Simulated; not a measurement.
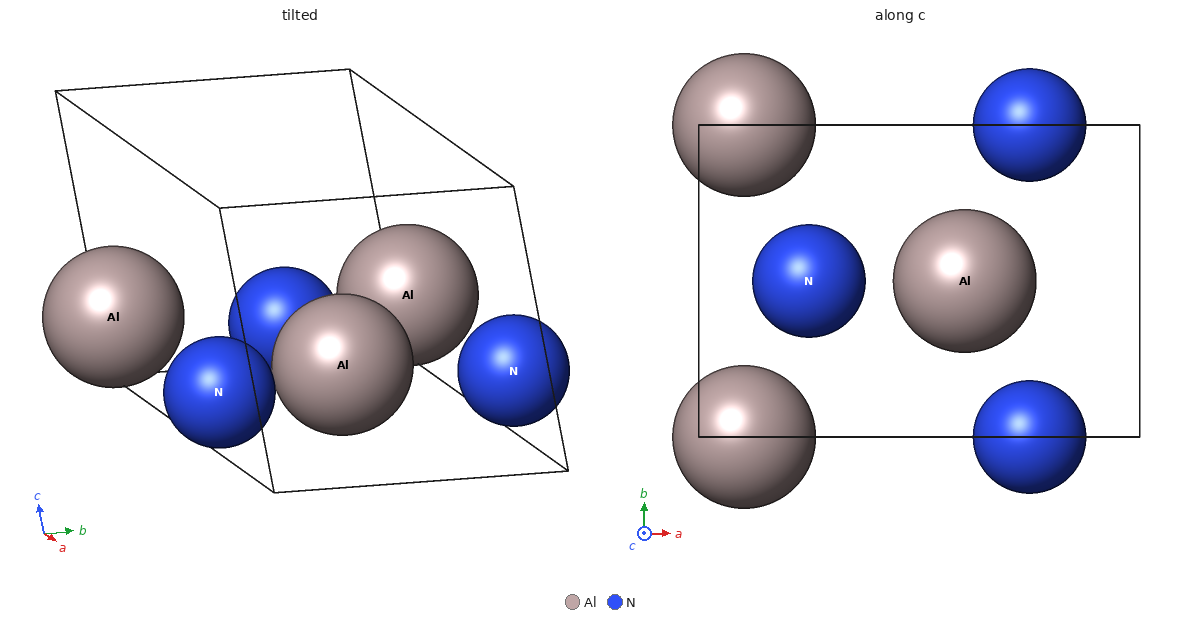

View slightly off an axis and along the c axis, drawn as a spheres-only model. The conventional unit cell is drawn as a box.

AlN, space group Cm (No. 8), a = 5.35 Å, b = 3.09 Å, c = 3.09 Å, α = 90.00°, β = 125.26°, γ = 90.00°.

Computational set-up: DFT PBE, scalar-relativistic, plane waves, PAW, a basis cut at 520 eV, k-points about 0.25 Å⁻¹ apart, Gaussian smearing of 0.05 eV, no spin polarisation.

What does the calculation say: metal or gapped?

Answer. A semiconductor at this level, with a gap of 1.85 eV on the k-mesh (the true edges may lie between mesh points, so the gap can be somewhat smaller).

Give the pressure and its sign.

Answer. The computed pressure is 20.3 GPa (compressed: it would expand). The stress isn't hydrostatic: its largest component is 27.3 GPa in size.

The cell started as a structure listed in the Materials Project. The cell was then strained or its atoms displaced on purpose. The program was used for an electronic-structure calculation on it.

At this level of theory the cell isn't at rest (compressed, at 20 GPa and force components up to 2.6 eV/Å), so its distances can differ from those at equilibrium, the more so the softer the solid.

Timing: the PBE single point behind this (2 atoms in its input) needed 5.4 s of wall time on one thread of Intel Xeon Platinum 8259CL (Skylake/Cascade Lake), with a peak memory of 0.43 GiB. Launch command: `dft run input.yaml --threads 1 --pin off --max-ram 2560MiB --backend cpu --events-out ev --progress --plain --runs-dir out`. The host was shared, and the program was a development build.
